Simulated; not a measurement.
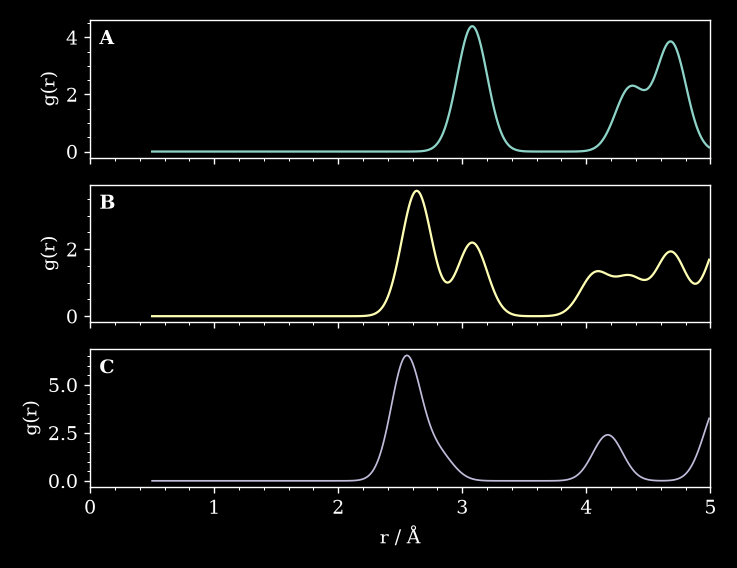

Element-resolved g(r), computed from the atomic positions of Al2Ru, each distance broadened by a Gaussian of σ = 0.12 Å. Basis of the simulation: the geometry relaxed at a target pressure of 12 GPa with the program, DFT PBE, scalar-relativistic, plane waves, PAW.

```
CELL_PARAMETERS angstrom
3.08643 0.00000 0.00000
0.00000 3.08643 0.00000
0.00000 0.00000 8.29404
ATOMIC_POSITIONS crystal
Al 0.50000 0.50000 0.16054
Al 0.00000 0.00000 0.33946
Ru 0.00000 0.00000 0.00000
Al 0.00000 0.00000 0.66054
Al 0.50000 0.50000 0.83946
Ru 0.50000 0.50000 0.50000
```

The panels are unlabelled. Name the pair for each.

Answer. panel A is Ru–Ru (first distance 3.09 Å); panel B is Al–Al (first distance 2.64–2.66 Å); panel C is Al–Ru (first distance 2.56 Å).

Tabulate the first and second shells, merging distances less than 0.12 Å apart and averaging over sites.

Answer.
| pair | first shell (Å) | neighbours in it | second shell (Å) | neighbours in the second |
| --- | --- | --- | --- | --- |
| Ru–Ru | 3.09 | 4 Ru per Ru | 4.36 | 4 |
| Al–Al | 2.64–2.66 | 5 Al per Al | 3.09 | 4 |
| Al–Ru | 2.56 | 4 Ru per Al | 2.82 | 1 |

Time and hardware: the run behind this (3 atoms in its input) needed 69 s of wall time on one thread (processor not recorded). The program was a development build.
